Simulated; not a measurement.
**Energy of Au along an even scaling of the cell**

System: Au (Fm-3m, 1 atom in the cell).
Method: Kohn-Sham DFT of a periodic cell, rPW86-PBE, built-in PAW, no spin polarisation.

The 5 runs differ only in the geometry, by an even scaling of the cell at fixed fractional positions. The structure derives from an entry of the Crystallography Open Database.

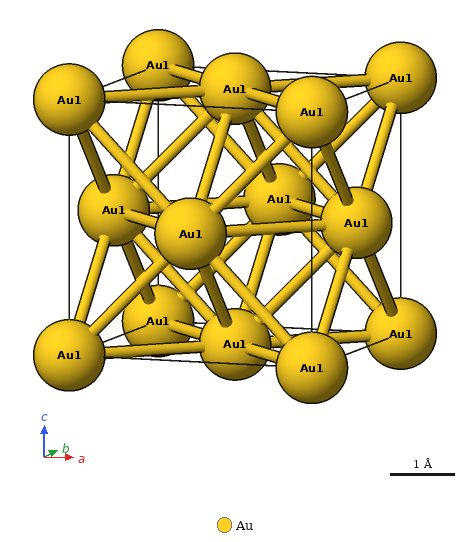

Figure 1. The structure of run 3 (ball-and-stick view of the cell 4 times as large as that of the calculation, set on its symmetry axes, seen slightly off an axis; atoms are numbered from 1 in the order of the input).

### Input of run 3
```yaml
crystal:
  lattice:
    - [0.0, 2.035, 2.035]
    - [2.035, 0.0, 2.035]
    - [2.035, 2.035, 0.0]
  atoms:
    - { symbol: Au, position: [0.0, 0.0, 0.0] }
hamiltonian:
  xc: { exchange: rpw86, correlation: pbe }
  pseudopotentials: { kind: paw }
kpoints:
  mp_grid: { grid: [11, 11, 11] }
scf:
  occupations: { method: fermi_dirac, width: 0.05 }
output:
  forces: true
  stress: true
  eigenvalues: true
  write_density: true
  write_potential: true
  elf: true
  volumetric_format: npy
```

Command:
```bash
dft run input.yaml --threads 2 --pin off --max-ram 5120MiB --backend cpu --events-out ev --progress --plain --runs-dir out
```

Run 2 differs from it as follows:
```diff
-    - [0.0, 2.035, 2.035]
-    - [2.035, 0.0, 2.035]
-    - [2.035, 2.035, 0.0]
+    - [0.0, 2.0074966285, 2.0074966285]
+    - [2.0074966285, 0.0, 2.0074966285]
+    - [2.0074966285, 2.0074966285, 0.0]
```

### Results, with one run withheld

| run | volume per atom (Å³) | free energy per atom, from the lowest run given (meV) | pressure (GPa) |
| --- | --- | --- | --- |
| 1 | 15.843 | 296.72 | 39.31 |
| 2 | 16.181 | ? | ? |
| 3 | 16.855 | 104.17 | 22.68 |
| 4 | 17.192 | 61.14 | 18.32 |
| 5 | 17.866 | 0.00 | 11.01 |

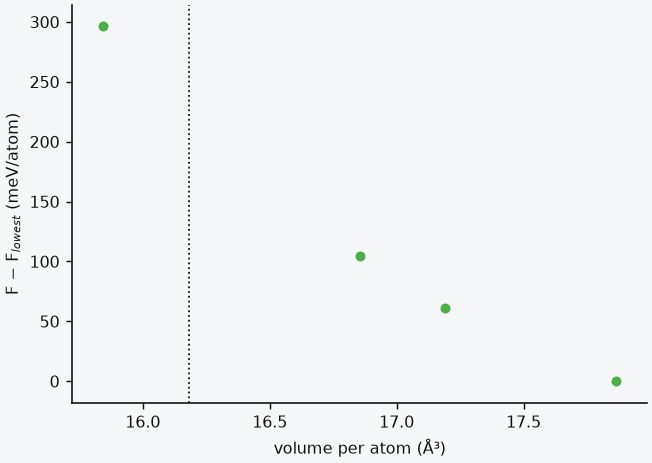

Figure 2. Free energy per atom of the runs given; the dotted line marks run 2.

Fit the runs given and predict run 2.

A quadratic polynomial in V^(−2/3) (the Birch–Murnaghan form), fitted to the 4 runs given, misses them by at most 0.17 meV per atom. With x = V^(−2/3) − 0.15177 Å⁻², it reads F = 96.189 + 23015 x + 9.8422e+05 x² (meV per atom). At run 2 it gives 221.07 meV per atom, and the run itself gives 220.68. The slope of the fit gives a pressure −dF/dV of 32.98 GPa there, and the run prints 33.10 GPa. The two needn't agree exactly: the fit is approximate, and the printed stress carries an error of its own. The fit has no minimum inside this range.

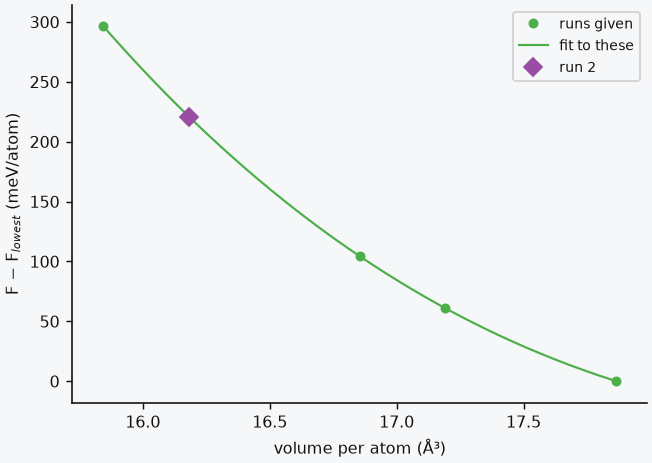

Figure 3. The fit and the withheld run.

### Output, shortened to warnings, some set-up lines, iterations and results (run 2)
```
Basis set: ecut = 420 eV, 331 PW (Γ), exchange–correlation on 40×40×40 points (8 copies of the dense FFT grid, shifted against one another)
Symmetry: 48 space group operations
k-points: 56 of 1331
Initial density: superposition of atomic densities (neutral atoms: chi_scale 0, normalization atom), corrected by the library's trained network
[...]
SCF iter   1: F=—  HF=-13228.712416 eV  |F-HF|=—  |Δ(HF+E_count)|=         —  Δρ=6.25e-3  dr2=2.40e-3  ethr=1.77e-3  ⟨swp⟩=4.8  Hψ=4012  notcnv=0
SCF iter   2: F=—  HF=-13228.711830 eV  |F-HF|=—  |Δ(HF+E_count)|=   5.86e-4  Δρ=2.22e-3  dr2=4.47e-4  ethr=1.27e-5  ⟨swp⟩=2.9  Hψ=1816  notcnv=0
SCF iter   3: F=—  HF=-13228.711803 eV  |F-HF|=—  |Δ(HF+E_count)|=   2.75e-5  Δρ=9.16e-4  dr2=4.85e-5  ethr=2.35e-6  ⟨swp⟩=2.3  Hψ=1046  notcnv=0
SCF iter   4: F=—  HF=-13228.711804 eV  |F-HF|=—  |Δ(HF+E_count)|=   1.57e-6  Δρ=1.08e-4  dr2=3.87e-7  ethr=2.55e-7  ⟨swp⟩=2.0  Hψ=1305  notcnv=0
SCF iter   5: F=-13228.711806 eV  HF=-13228.711806 eV  |F-HF|=1.75e-9  |Δ(HF+E_count)|=   1.31e-6  Δρ=6.53e-6  dr2=1.48e-9  ethr=2.04e-9  ⟨swp⟩=2.0  Hψ=1084  notcnv=0
SCF iter   6: F=-13228.711806 eV  HF=-13228.711806 eV  |F-HF|=1.02e-10  |Δ(HF+E_count)|=   2.68e-9  Δρ=1.14e-6  dr2=8.26e-11  ethr=7.78e-12  ⟨swp⟩=4.9  Hψ=3833  notcnv=0
SCF 1 converged in 6 iterations: F = -13228.711806 eV  dr2 = 8.26e-11
SCF converged after 6 iterations
Free energy (F): -13228.711806 eV
Harris-Foulkes:  -13228.711806 eV  (|F-HF|=1.02e-10)
Internal energy: -13228.710196 eV  (E = F + TS)
E sigma→0 (E₀):  -13228.711001 eV
Entropy (-TS):   -0.001609 eV (-1.609 meV/atom)
Fermi energy:    22.451771 eV
--- Per-component energies (eV) ---
  E_band       = -176.863037
  E_kinetic    = 607.210575
  E_local      = -1618.155236  (includes V_loc(G=0)·N_el)
  E_nonlocal   = 65.029433
  E_hartree    = 700.184584
  E_xc         = -230.613703
  E_vxc        = -276.967886  (∫ρ·V_xc dr)
  E_paw        = -9784.177257  (= ΣΔE_a)
  E_vpaw       = -354.350816  (= ΣTr[D̂ρ^β])
  E_aug_tail   = 0.001457  (compensation charges beyond the density's cutoff)
  E_ewald      = -2968.044863
  E_core_change = -0.145186  (= ΣΔE_core)
  E_smearing   = -0.001609  (= −TS)
  E_closure    = 0.000000  (closes the sum)
  Σ components = -13228.711806   (vs F -13228.711806, Δ=0.00e0)
--- Forces (eV/Å), atoms counted from 1 ---
  atom   1  Au    -0.00000000     0.00000000     0.00000000
  max |Σ_I F_I| component: 3.90e-32 eV/Å
--- Stress (GPa, compression-positive) ---
       33.099232       0.000000       0.000000
        0.000000      33.099232       0.000000
       -0.000000       0.000000      33.099232
  P = ⅓ Tr σ = 33.0992 GPa (330.992 kbar)
```

Notes: Points of doubt noted for this run: forces on files of another functional. Spin–orbit coupling is left out, which matters for Au.

Cost: 5 timed runs behind this (rPW86-PBE single point) took 0.7 to 0.86 s of wall time each (median 0.74 s), on 2 threads of Intel Xeon Platinum 8488C (Sapphire Rapids). The hosts were shared, so the times are rough. The program was a development build.
